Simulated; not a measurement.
Take the following structure.

```
CELL_PARAMETERS angstrom
5.91250 0.00000 0.00000
0.00000 5.91250 0.00000
0.00000 0.00000 5.91250
ATOMIC_POSITIONS crystal
Al 0.00000 0.00000 0.00000
As 0.25000 0.25000 0.75000
Al 0.00000 0.50000 0.50000
As 0.25000 0.75000 0.25000
Al 0.50000 0.00000 0.50000
As 0.75000 0.25000 0.25000
Al 0.50000 0.50000 0.00000
As 0.75000 0.75000 0.75000
```

Work out the structure from the coordinates.

Its composition is AlAs. The atoms follow space group F-43m (No. 216); the Bravais lattice is face-centred cubic. Prototype: zinc blende (sphalerite type). It has 8 atoms to the cell (4 Al, 4 As). The polyhedra are AlAs4 tetrahedra; they share corners. Al bonds to four As in a tetrahedral arrangement at 2.56 Å. Each As atom has four Al in a tetrahedral arrangement at 2.56 Å around it. The bonds build a three-dimensional framework.

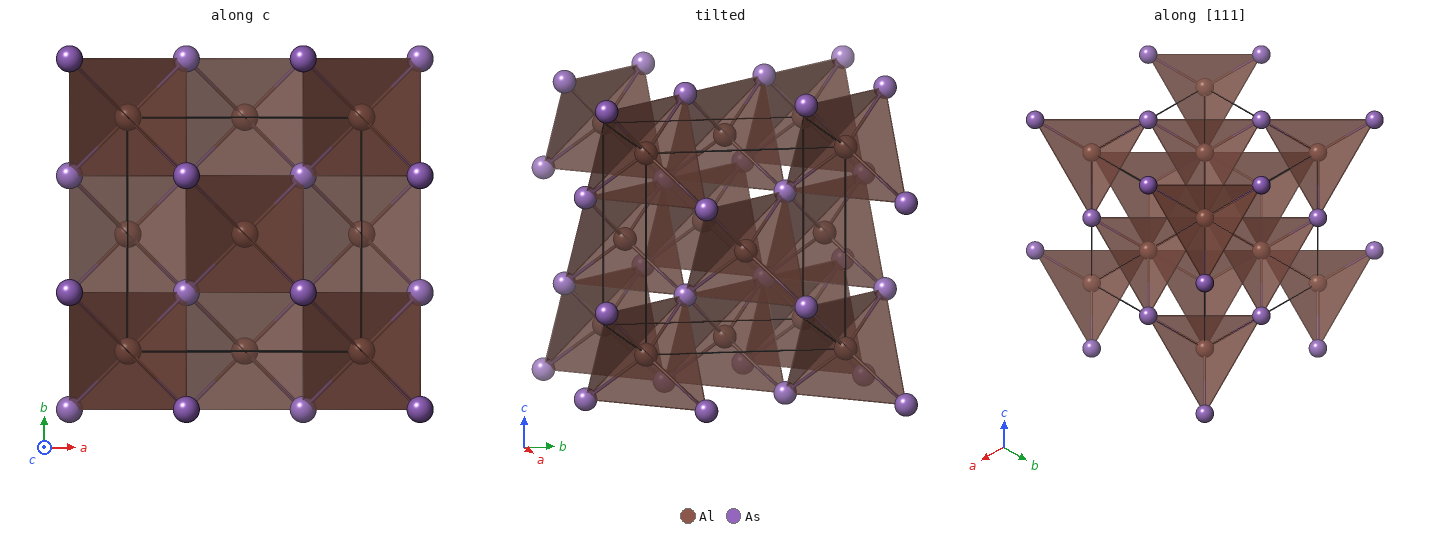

Drawn in the polyhedral manner and seen along the c axis, slightly off an axis and along [111]. Atoms at the boundary of the conventional unit cell (the box) are drawn once for each face, edge or corner they touch. Some atoms of the next cells are drawn as well. Colours: aluminium brown, arsenic purple.

The structure was taken from a structure based on an entry of the Crystallography Open Database. The cell was then strained or its atoms displaced on purpose. The program was used for an electronic-structure calculation on it.

At this level of theory the cell isn't at rest (stretched, at -5 GPa), so its distances can differ from those at equilibrium, the more so the softer the solid.

A run of the PBE single point behind this (2 atoms in its input) took 2 s of wall time on one thread of Arm Neoverse V1. Launch command: `dft run input.yaml --threads 1 --pin off --max-ram 2560MiB --backend cpu --events-out ev --progress --plain --runs-dir out`. The host was shared with other jobs. The program was a development build.
